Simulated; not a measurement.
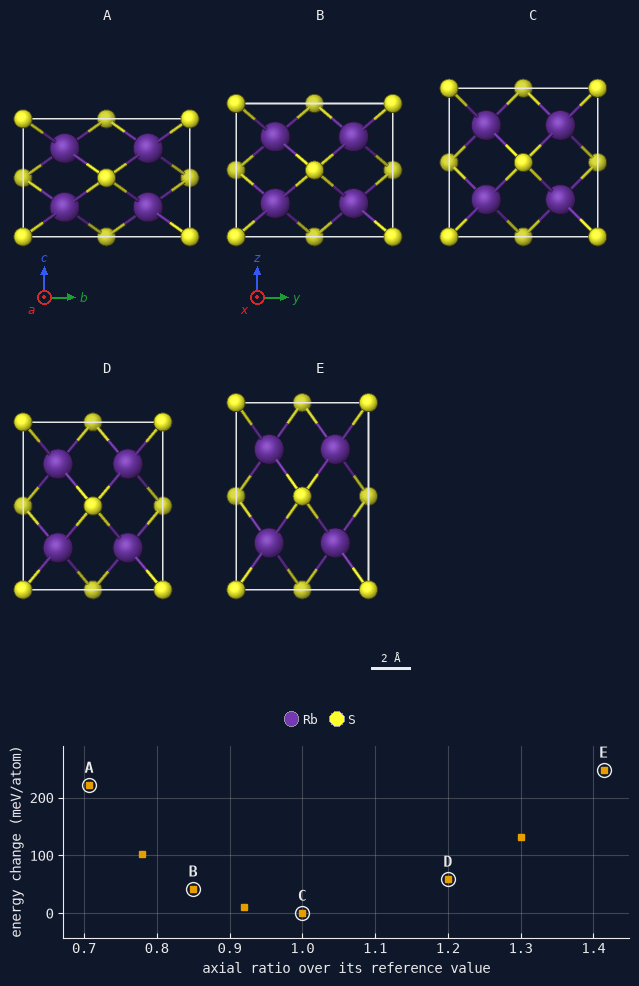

Energy scan for crystalline Rb$_{2}$S (Fm-3m), in which the ratio of the cell's length along z to its lengths across, counted as 1 for the reference, is changed at fixed volume (a tetragonal or Bain path), with the atoms kept at their fractional coordinates. x, y and z are the Cartesian axes of the input. The lettered frames are marked on the plot. A ball-and-stick model of the conventional cell (4 times the calculation's cell), seen along the a axis. Lengths and directions refer to the drawn axes.

All numbers below come from an electronic-structure code, DFT PBEsol, scalar-relativistic, plane waves, PAW. Set-up: plane-wave cutoff 420 eV; k-point mesh 8 × 8 × 8; occupations gaussian; smearing width 0.05 eV; no spin polarisation. Energies (free energies at the smearing named) are counted from the cell as listed in its source, which wasn't relaxed.

What does the scan show?

Answer. The lowest computed point lies at the relative ratio 1.00 (0.0 meV/atom). The distortion takes the space group from Fm-3m to I4/mmm. At the relative ratio 1.414 the cell of the drawing goes a 7.650 → 6.816 Å, b 7.650 → 6.816 Å, c 7.650 → 9.637 Å.

Timing: 8 of the runs behind this (PBEsol single point; inputs of 3 atoms) took 3.7 to 7.1 s of wall time each (median 6.6 s), on one thread (processor not recorded). Launch command: `dft run input.yaml --threads 1 --pin off --max-ram 1228MiB --backend cpu --events-out ev --progress --plain --runs-dir out`. The program was a development build.
